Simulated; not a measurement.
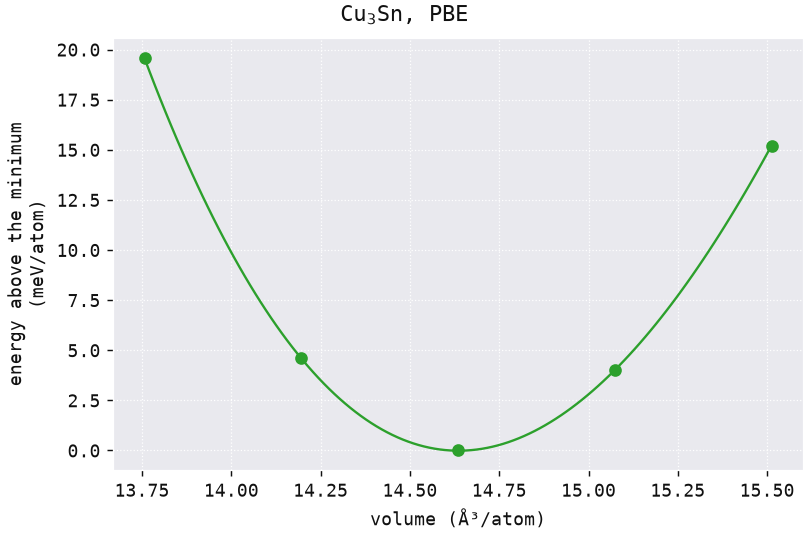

The figure shows the energy above the minimum against volume for Cu₃Sn, space group Pmmn (No. 59).

Cell as given: a = 4.303 Å, b = 5.544 Å, c = 4.908 Å, α = 90.00°, β = 90.00°, γ = 90.00°; 8 atoms.

Calculation: third-order Birch-Murnaghan fit to density functional energies at scaled volumes of the given relaxed cell, shape and atoms relaxed at each volume (as far as symmetry leaves them free); energies count from the fitted minimum; plane waves with PAW datasets, Γ-centred k mesh. Level: PBE, no spin polarisation.

| setting | value |
| --- | --- |
| wave cutoff | 420 eV |
| k mesh | 8×8×8 |
| occupations | Gaussian |
| smearing width | 0.1 eV |

Tabulate the plotted points.

```tsv
volume (Å³/atom)	energy above the minimum (meV/atom)
13.757	19.6
14.196	4.6
14.635	0.0
15.074	4.0
15.513	15.2
```

Run times: 4 of the runs behind this (PBE fixed-volume relaxation; inputs of 8 atoms) needed 2.8 to 3.6 min of wall time each, on 2 threads of Arm Neoverse V2. The hosts were shared, and the program was a development build.
